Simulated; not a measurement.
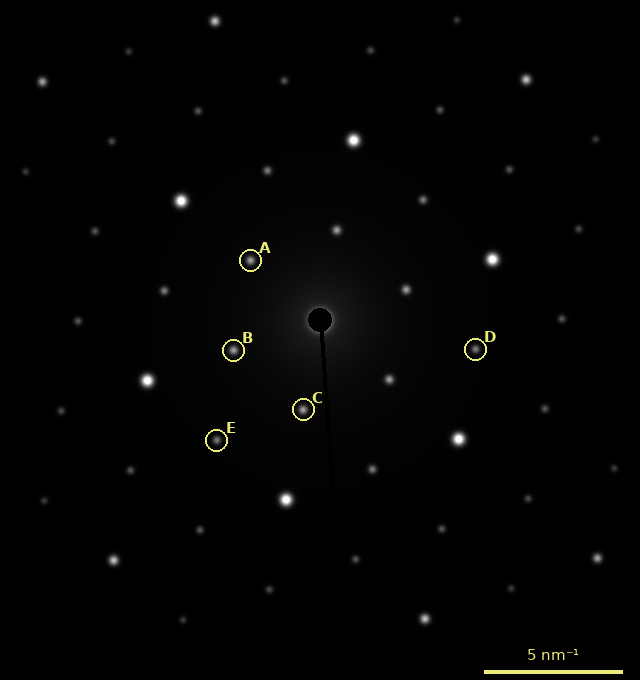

Kinematic zone-axis pattern, calculated for 300 keV electrons with B = 0.8 Å². The zone axis points towards the electron source and the pattern is seen from the source side.

Crystal: Cu2O, space group Pn-3m (No. 224), a = 4.260 Å. Structure: the input geometry of an electronic-structure calculation (not necessarily at equilibrium).

```cif
data_structure
_symmetry_space_group_name_H-M 'Pn-3m:1'
_symmetry_Int_Tables_number 224
_cell_length_a 4.2600
_cell_length_b 4.2600
_cell_length_c 4.2600
_cell_angle_alpha 90.000
_cell_angle_beta 90.000
_cell_angle_gamma 90.000
_cell_volume 77.31
loop_
_atom_site_label
_atom_site_type_symbol
_atom_site_symmetry_multiplicity
_atom_site_Wyckoff_symbol
_atom_site_fract_x
_atom_site_fract_y
_atom_site_fract_z
_atom_site_occupancy
Cu1 Cu 4 b 0.25000 0.25000 0.25000 1
O1 O 2 a 0.00000 0.00000 0.00000 1
```

Spot A is indexed -1 0 1 and spot B 0 -1 1.

Q: Give hkl for C, D, E.

A: C = −A + B = 1 -1 0 (d = 3.012 Å). D = −A − B = 1 1 -2 (d = 1.739 Å). E = −A + 2B = 1 -2 1 (d = 1.739 Å).

Q: Give [uvw].

A: The cross product of A and B is parallel to [111]; every spot obeys hu + kv + lw = 0.

Cost: the calculation behind this (6 atoms in its input) took 4.1 s of wall time on 2 threads (processor not recorded). The program was a development build.
